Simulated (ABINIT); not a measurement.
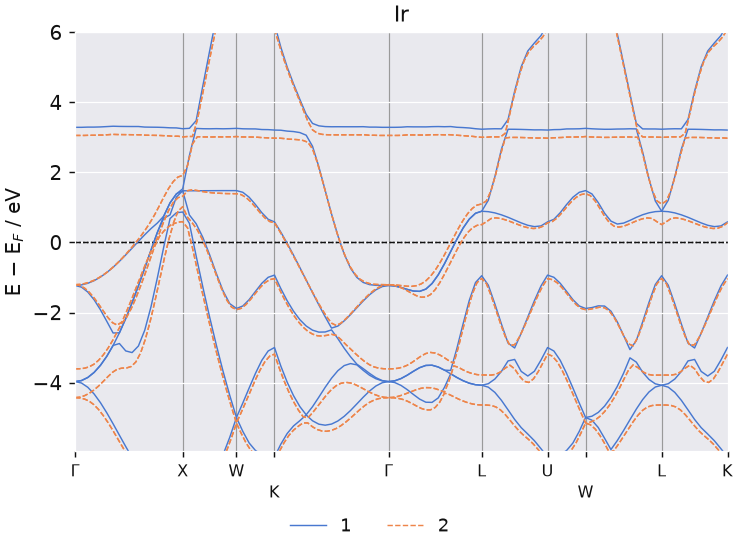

Band structures of fcc Ir, space group Fm-3m, 1 atom in the primitive cell (cubic a = 3.831 Å), by two methods on the same cell. Each is counted from its own Fermi level.

### Which curve is which? The methods: AM05, AM05+SOC.

1 is AM05; 2 is AM05+SOC. AM05 gives a metal and AM05+SOC gives a metal. Spin-orbit coupling splits levels that are degenerate without it.

Settings. AM05: JTH PAW PBE v2.0, no spin polarisation, no spin-orbit coupling, 12×12×12 k mesh, 463 eV cutoff, Fermi-Dirac smearing of 0.05 eV (ABINIT). AM05+SOC: JTH PAW PBE v2.0, spin-orbit coupling, no magnetisation, 12×12×12 k mesh, 463 eV cutoff, Fermi-Dirac smearing of 0.05 eV (ABINIT 10.8.3 (patched build)).

The PAW data sets were made with another functional.

Wall-clock times: AM05 band structure, 16 s on one thread of Arm Neoverse V2; AM05 band structure with spin-orbit coupling, 1.7 min on one thread of Arm Neoverse V1. Each time covers all that its run computed. The hosts were shared, so the times are rough.
